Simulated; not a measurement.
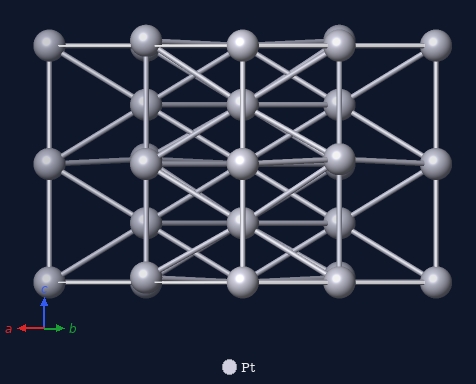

Ball-and-stick model, viewed along [110]. The wireframe shows the conventional unit cell.

Cell parameters: a = 5.538 Å, b = 7.832 Å, c = 5.538 Å, α = 90.00°, β = 90.00°, γ = 90.00°.

The composition is Pt.

To which lattice type does it belong?

Body-centred orthorhombic.

Give the coordination environment of Pt.

Twelve Pt in a distorted cuboctahedral arrangement at about 2.7 to 2.9 Å.

Describe the connectivity.

The bonds build a three-dimensional framework.

It derives from a measured structure from the Crystallography Open Database. The cell was then strained or its atoms displaced on purpose. A calculation with the program used it as input.

At this level of theory the run's own cell isn't at rest (compressed, at 12 GPa and force components up to 1.6 eV/Å), so its distances can differ from those at equilibrium, the more so the softer the solid.

Timing: the PBE single point behind this (8 atoms in its input) needed 1.7 min on 2 threads of Intel Xeon at 2.5 GHz (Skylake/Cascade Lake), with a peak memory of 1.4 GiB. The host was shared, so the time is rough. The program was a development build.
